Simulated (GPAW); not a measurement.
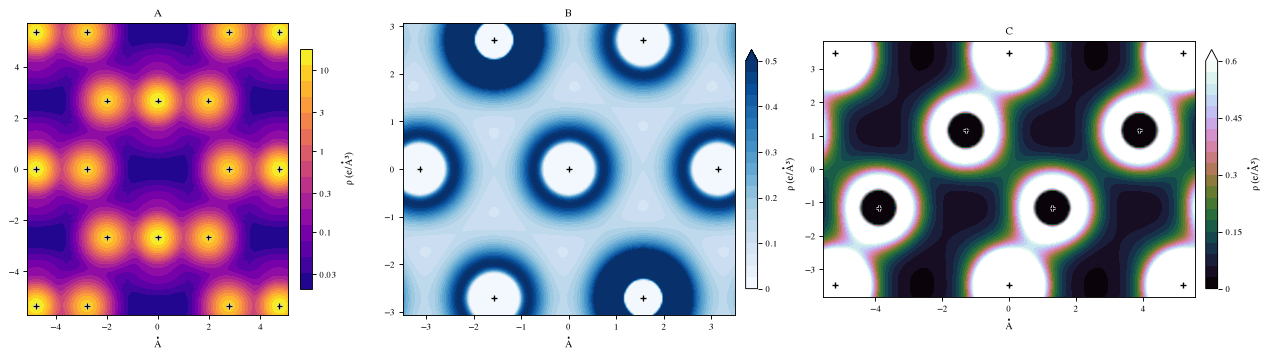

The valence electron density of 3 systems, each on a plane through atoms (crosses mark nuclei in the plane).

All numbers below come from GPAW, Kohn-Sham DFT of a periodic cell, PBEsol, PAW data sets made by gpaw-setup for the functional.

System 1: TiO2, the (110) plane of the conventional cell. Space group I4₁/amd.

System 2: Ga3Se, the (111) plane of the conventional cell. Space group Pm-3m; a cell that goes back to a database of computed crystals (as listed there, or changed since), not necessarily the ambient phase; computed pressure about −4 GPa in this cell.

System 3: Te2Pt, the (110) plane of the conventional cell. Space group P-3m1; not relaxed (largest force 0.7 eV/Å); computed pressure about 3 GPa in this cell.

```
CELL_PARAMETERS angstrom
4.01000 0.00000 0.00000
-2.00500 3.47276 0.00000
0.00000 0.00000 5.20100
ATOMIC_POSITIONS crystal
Pt 0.00000 0.00000 0.00000
Te 0.66667 0.33333 0.75000
Te 0.33333 0.66667 0.25000
```

### Which map belongs to which system?

Panel A is system 1, TiO2: the plane holds Ti and O. Ti–O (1.98 Å): ρ at the midpoint is about 0.71 e/Å³. Panel B is system 2, Ga3Se: the plane holds Se and Ga. Ga–Se (3.13 Å): ρ at the midpoint is about 0.15 e/Å³. Panel C is system 3, Te2Pt: the plane holds Pt and Te. Te–Pt (2.66 Å): ρ is about 0.52 e/Å³ halfway.

Cost: 3 timed runs behind this (PBEsol single point; inputs of 3 to 6 atoms) needed 18 s to 2.7 min of wall time each, on 1 to 4 threads or MPI ranks of various Arm Neoverse and Intel Xeon processors. The hosts were shared with other jobs.
